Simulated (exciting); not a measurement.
# A series of single points on Pb

System: Pb (Fm-3m, 1 atom in the cell).
Method: Kohn-Sham DFT of a periodic cell, PBEsol, all-electron LAPW+lo, shipped species files, no spin polarisation (exciting sodium).

The 7 runs differ only in the geometry, by an even scaling of the cell at fixed fractional positions. The structure derives from an entry of the Crystallography Open Database.

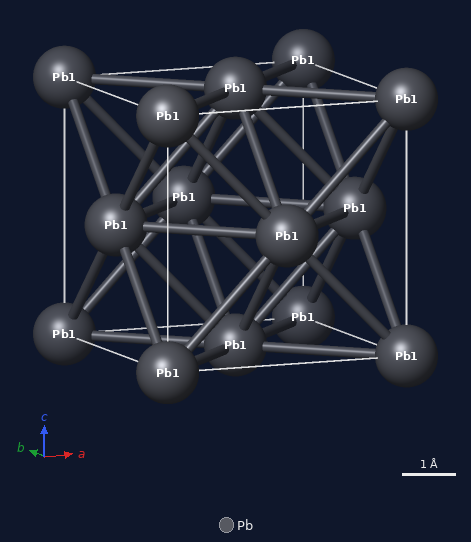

Figure 1. The structure of run 4 (ball-and-stick view of the cell 4 times as large as that of the calculation, set on its symmetry axes, seen slightly off an axis; atoms are numbered from 1 in the order of the input).

## Input of run 4
```
<input>
  <title>Pb</title>
  <structure speciespath="./" tshift="false">
    <crystal scale="1">
      <basevect>0.000000000000 4.677109952971 4.677109952971</basevect>
      <basevect>4.677109952971 0.000000000000 4.677109952971</basevect>
      <basevect>4.677109952971 4.677109952971 0.000000000000</basevect>
    </crystal>
    <species speciesfile="Pb.xml" rmt="2.3">
      <atom coord="0.000000000000 0.000000000000 0.000000000000"/>
    </species>
  </structure>
  <groundstate do="fromscratch" ngridk="9 9 9" rgkmax="9" gmaxvr="14" lmaxapw="10" lmaxmat="10" lmaxvr="8" xctype="GGA_PBE_SOL" stype="Fermi Dirac" swidth="0.00183747" nempty="8" ValenceRelativity="iora*" epsengy="1e-05" epspot="1e-05" maxscl="60" tforce="true" outputlevel="normal"/>
</input>
```

Command:
```bash
OMP_NUM_THREADS=1 exciting_smp
```

Run 6 has the same physical settings and fractional positions; its lattice vectors (Å) are:
```
   0.000000    2.507590    2.507590
   2.507590    0.000000    2.507590
   2.507590    2.507590    0.000000
```

## Results, with one run withheld

```tsv
run	volume per atom (Å³)	free energy per atom, from the lowest run given (meV)
1	28.503	11.89
2	29.110	3.35
3	29.716	0.00
4	30.323	0.62
5	30.929	4.61
6	31.535	?
7	32.142	21.16
```

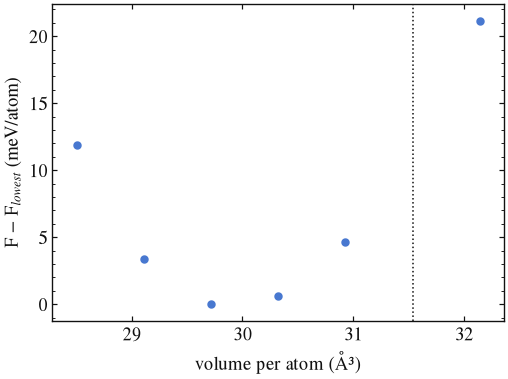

Figure 2. Free energy per atom of the runs given; the dotted line marks run 6.

Estimate the energy of run 6 from the others.

A cubic polynomial in V^(−2/3) (the Birch–Murnaghan form), fitted to the 6 runs given, misses them by at most 0.09 meV per atom. With x = V^(−2/3) − 0.10339 Å⁻², it reads F = −0.13853 − 743.87 x + 9.7353e+05 x² + 1.6668e+07 x³ (meV per atom). At run 6 it gives 11.69 meV per atom, and the run itself gives 11.55. The fit has its minimum at 29.916 Å³ per atom, where V d²F/dV² gives 50.9 GPa: the bulk modulus at this level, since symmetry fixes the shape and the positions.

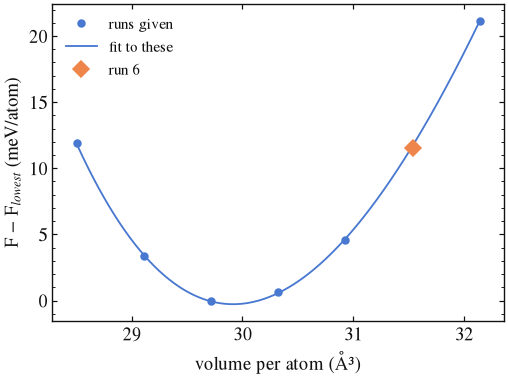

Figure 3. The fit and the withheld run.

## Some lines of the output (run 6)
```
[...]
 DOS at Fermi energy (states/Ha/cell)       :        11.78279458
 Absolute change in total energy   (target) :  0.136161E-02  ( 0.100000E-04)
 Total energy                               :    -20923.05770746
 Fermi energy                               :         0.24374081
 DOS at Fermi energy (states/Ha/cell)       :        11.78279884
 Absolute change in total energy   (target) :  0.165286E-03  ( 0.100000E-04)
 Total energy                               :    -20923.05770433
 DOS at Fermi energy (states/Ha/cell)       :        11.78279914
 Absolute change in total energy   (target) :  0.312940E-05  ( 0.100000E-04)
 Total energy                               :    -20923.05770365
 DOS at Fermi energy (states/Ha/cell)       :        11.78279929
 Absolute change in total energy   (target) :  0.679353E-06  ( 0.100000E-04)
 Total energy                               :    -20923.05770431
 DOS at Fermi energy (states/Ha/cell)       :        11.78279913
```

Notes: Spin–orbit coupling is left out, which matters for Pb.

Wall-clock times: PBEsol equation of state (6 runs), 19 to 24 s each; PBEsol single point, 20 s. They ran on one thread of Intel Xeon Platinum 8488C (Sapphire Rapids). The times give a sense of scale, and aren't a controlled comparison. The hosts were shared with other jobs.
